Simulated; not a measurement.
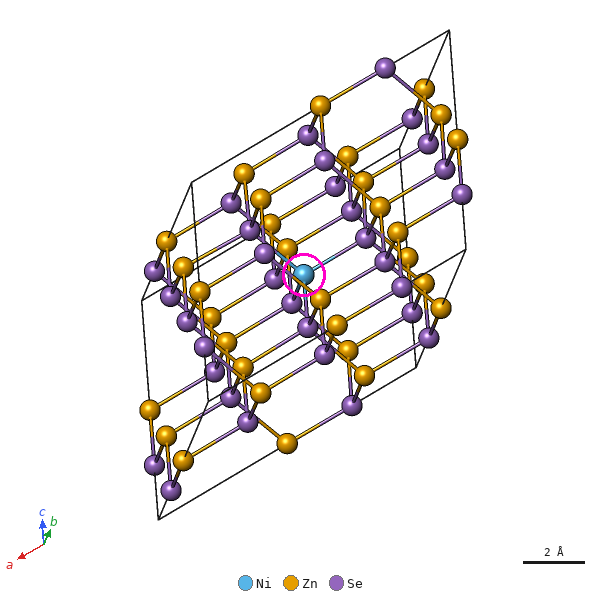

Ball-and-stick drawing of the structure, looking from a general direction. The wireframe shows the supercell. The host is ZnSe, in a cell of 32 sites, and the cell carries a charge of +1. A ring marks the defect's site.

Q: How does this supercell depart from the perfect host?

A: Nickel on a zinc site (a substitutional impurity). It is bonded to four Se in a tetrahedral arrangement at about 2.4 Å.

Electronic-structure method: DFT PBE, scalar-relativistic, plane waves, PAW. Parameters: a plane-wave cutoff of 420 eV, k-points on a 2×2×2 grid, Gaussian smearing of 0.01 eV, collinear spins.

Q: Does the defect carry a magnetic moment?

A: Yes, 3.0 μB in the cell.

The atoms were relaxed in the host's cell with DFT PBE, scalar-relativistic, plane waves, PAW.

The PBE relaxation behind this (32 atoms in its input) took 2.4 min of wall time on 4 threads of AMD EPYC 9R45 (Zen 5), with a peak memory of 4.4 GiB. The machine was shared with other jobs. The program was a development build.
